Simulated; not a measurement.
# Ti$_{35}$SbO$_{18}$: single-point calculation (part 1 of 3)

The run: single-point calculation of Ti$_{35}$SbO$_{18}$ (defect cell, 54 atoms in the cell). Method and program: DFT PBE, scalar-relativistic, plane waves, PAW, spin-polarised.

The structure derives from a Materials Project entry.

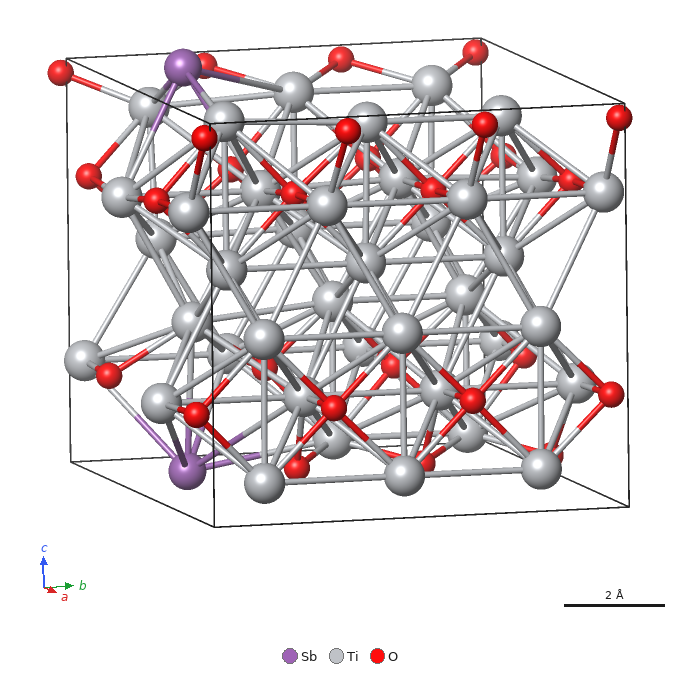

The structure as given in the input (ball-and-stick view of the cell of the calculation, seen slightly off an axis). An atom can appear more than once, as a periodic image.

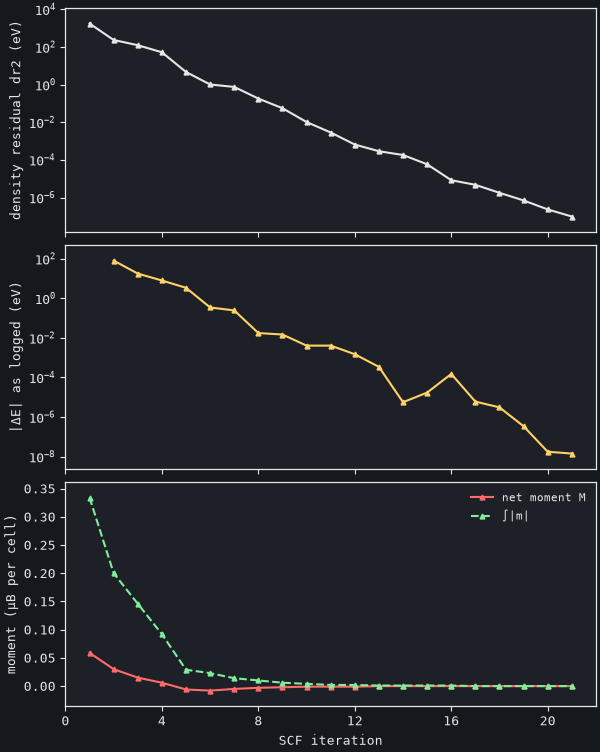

Convergence of the self-consistent field: density residual dr2, size of the energy change and magnetic moment against the SCF iteration. The residual falls at every step. The net moment stays at 0.0 μB per cell, and ∫|m| falls to zero.

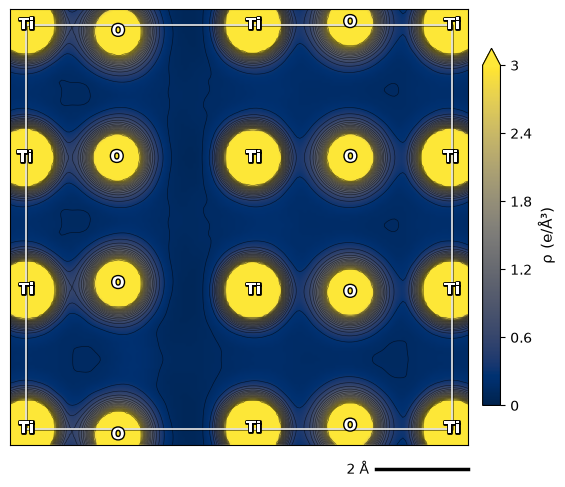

Valence pseudo-density on the (001) plane of the calculation cell. Ti–O (2.02 Å): ρ is about 0.6 e/Å³ halfway. Ti–O (2.12 Å): ρ is about 0.42 e/Å³ halfway. Away from the nuclei the density in this plane falls to 0.08 e/Å³ at its lowest. The plotted fields are those of the smooth pseudo-waves, so they aren't physical inside the PAW spheres.

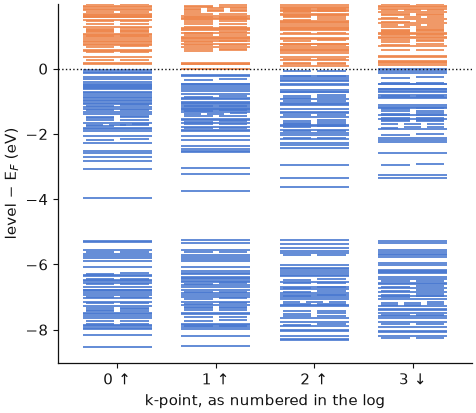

Kohn–Sham levels near the Fermi level (dotted) at the few k-points that the log prints; levels within 0.02 eV of each other stand side by side. The system is metallic on the full mesh.

The input that produced these results follows, with the program's output.

### Input
```yaml
crystal:
  lattice:
    - [9.299102, 0.0, 0.0]
    - [0.0, 8.81314, 0.0]
    - [-0.284697, 0.0, 8.198192]
  atoms:
    - { symbol: Sb, position: [0.3321578206, 0.1667394761, 0.0226258216], spin: 0.2 }
    - { symbol: Ti, position: [0.3728988553, 0.5048983397, 0.0923718778] }
    - { symbol: Ti, position: [0.3729075281, 0.8285310365, 0.0923676876] }
    - { symbol: Ti, position: [0.8712181116, 0.1667134795, 0.079824471] }
    - { symbol: Ti, position: [0.8771141642, 0.5017257049, 0.0824999003] }
    - { symbol: Ti, position: [0.8771066562, 0.831690536, 0.082502582] }
    - { symbol: Ti, position: [0.1307306857, 0.166703279, 0.5667182006] }
    - { symbol: Ti, position: [0.1260648269, 0.5033329321, 0.5753149837] }
    - { symbol: Ti, position: [0.1260639968, 0.8301062977, 0.5753290366] }
    - { symbol: Ti, position: [0.6223447451, 0.1667114231, 0.5677689423] }
    - { symbol: Ti, position: [0.6255603434, 0.5001852398, 0.5696628977] }
    - { symbol: Ti, position: [0.6255557955, 0.8332700477, 0.5696654973] }
    - { symbol: Ti, position: [0.0915271517, 0.166715867, 0.8852317315] }
    - { symbol: Ti, position: [0.1351818941, 0.4998348861, 0.9128227278] }
    - { symbol: Ti, position: [0.1351778323, 0.8335906507, 0.9128278546] }
    - { symbol: Ti, position: [0.6151923911, 0.1667130528, 0.9348288797] }
    - { symbol: Ti, position: [0.6328945389, 0.5048699027, 0.9187603515] }
    - { symbol: Ti, position: [0.6329048548, 0.8285638298, 0.918766265] }
    - { symbol: Ti, position: [0.376396341, 0.1667199121, 0.399018628] }
    - { symbol: Ti, position: [0.3721611983, 0.5069854761, 0.4329423907] }
    - { symbol: Ti, position: [0.3721557636, 0.8264508291, 0.4329481525] }
    - { symbol: Ti, position: [0.8779300069, 0.1667077035, 0.4372826714] }
    - { symbol: Ti, position: [0.8776955334, 0.499907617, 0.4358218734] }
    - { symbol: Ti, position: [0.8776896038, 0.8335239746, 0.4358267544] }
    - { symbol: Ti, position: [0.3799919747, -0.0002151292, 0.7174620712] }
    - { symbol: Ti, position: [0.3800046318, 0.3336578182, 0.7174426493] }
    - { symbol: Ti, position: [0.3830061538, 0.6667226389, 0.7310439258] }
    - { symbol: Ti, position: [0.8450027691, -5.22217e-05, 0.7551100743] }
    - { symbol: Ti, position: [0.8449754762, 0.333479507, 0.7551173268] }
    - { symbol: Ti, position: [0.8577720845, 0.6667147918, 0.7563349165] }
    - { symbol: Ti, position: [0.1202281175, -0.0050094535, 0.27084186] }
    - { symbol: Ti, position: [0.1202270478, 0.3384625283, 0.2709056925] }
    - { symbol: Ti, position: [0.116600694, 0.6667133781, 0.2721731157] }
    - { symbol: Ti, position: [0.6525503091, -0.0045119631, 0.251023348] }
    - { symbol: Ti, position: [0.6525404819, 0.3379167507, 0.2510128617] }
    - { symbol: Ti, position: [0.6526873344, 0.6667077932, 0.2506948917] }
    - { symbol: O, position: [0.33647982, -0.0208470977, 0.2691168925], spin: 0.2 }
    - { symbol: O, position: [0.3364778591, 0.354282172, 0.26912223], spin: 0.2 }
    - { symbol: O, position: [0.3330725773, 0.6667149799, 0.2594873941] }
    - { symbol: O, position: [0.8811394108, 0.0009404422, 0.2591783877] }
    - { symbol: O, position: [0.8811576743, 0.3324769388, 0.2591612569] }
    - { symbol: O, position: [0.8817604448, 0.6667167976, 0.2607617008] }
    - { symbol: O, position: [0.1615515116, -0.0044005941, 0.7343243581] }
    - { symbol: O, position: [0.1615765147, 0.3378258839, 0.7343188073] }
    - { symbol: O, position: [0.1667959004, 0.6667152609, 0.7454337824] }
    - { symbol: O, position: [0.6171506794, 0.0013644721, 0.7473228602] }
    - { symbol: O, position: [0.617135935, 0.3320613658, 0.7473154154] }
    - { symbol: O, position: [0.6232831337, 0.66672361, 0.7410086351] }
    - { symbol: O, position: [-0.0209776711, -0.0063797226, -0.0388717452] }
    - { symbol: O, position: [-0.0210048279, 0.3398117127, -0.0389388976] }
    - { symbol: O, position: [-0.0122216361, 0.6667059471, -0.0381348002] }
    - { symbol: O, position: [0.5343920585, -0.0274501687, 0.0534547775], spin: 0.2 }
    - { symbol: O, position: [0.5344029114, 0.3608936729, 0.053476954], spin: 0.2 }
    - { symbol: O, position: [0.5251632273, 0.6667131934, 0.0476176553] }
magnetization:
  spin_polarized: true
basis:
  ecutwfc: 420
  fft_grid_basis: typed
kpoints:
  mp_grid: { grid: [1, 2, 2] }
hamiltonian:
  xc: pbe
  pseudopotentials: { kind: paw }
scf:
  occupations: { method: gaussian, width: 0.05 }
output:
  forces: true
  stress: false
  eigenvalues: true
  bader: true
  write_density: true
  volumetric_format: npy
  populations: true
```

Launched with:
```bash
dft run input.yaml --threads 8 --pin off --max-ram 16384MiB --backend cpu --events-out ev --progress --plain --runs-dir out
```

### Log
```
Engine: dft, aarch64-unknown-linux-gnu
Pseudopotentials: kind: paw
Pseudopotential: Sb, paw, valence charge 15, recommended cutoff 420 eV (normal), Sb.paw
Pseudopotential: Ti, paw, valence charge 12, recommended cutoff 420 eV (normal), Ti.paw
Pseudopotential: O, paw, valence charge 6, recommended cutoff 420 eV (normal), O.paw
Functional definition: PBE
  parameter kappa = 0.804
  parameter beta = 0.06672455060314922
  exchange = pbe_x(kappa = kappa, mu = beta*pi^2/3)
  correlation = pbe_c(beta = beta)
Crystal: 54 atoms, lattice volume = 671.877 Å³
Basis set: ecut = 420 eV, 13157 PW (Γ), exchange–correlation on 128×120×120 points (8 copies of the dense FFT grid, shifted against one another)
Bands: 327, of which v1, the nominal top of the filled ones, is band 272 counted from 1 (271 counted from 0)
Symmetry: 1 space group operations
Space group: P1 (ITA 1), of the structure as read, at distance tolerance 8.8e-5 Å
Magnetic group: BNS 1.1 (UNI 1), of the structure as read, at distance tolerance 8.8e-5 Å
k-points: 4
Non-local potential: Sb, projectors of the file, l = 0: 2, l = 1: 2, l = 2: 2, l = 3: 2
Non-local potential: Ti, projectors of the file, l = 0: 3, l = 1: 2, l = 2: 3, l = 3: 1
Non-local potential: O, projectors of the file, l = 0: 2, l = 1: 2, l = 2: 1
PAW form: soft (Blöchl's): semilocal exchange-correlation on the pseudo side does not see the compensation charge
PAW one-centre angular grid: Sb, 590 points (default); XC on 64 Gauss nodes
PAW one-centre angular grid: Ti, 590 points (default); XC on 64 Gauss nodes
PAW one-centre angular grid: O, 110 points (default); XC on 64 Gauss nodes
Initial density: superposition of atomic densities (chi_scale 0.1, normalization cell, long waves 16 % of neutral atoms (reshape's long-wave potential 1.16 eV rms, cloud 2.26 Å wide))
Starting moments: Σ|m| = 1 μB on 5 of 54 sites
Initial wavefunctions: pseudopotential atomic-orbital guess
Functional: x = pbe(κ = 0.804, μ = 0.2195149727645171), c = pbe(β = 0.06672455060314922)
```

The run behind this (54 atoms in its input) took 2.5 min (wall time) on 8 threads of Arm Neoverse V2, with a peak memory of 6.8 GiB. The host was shared, and the program was a development build.
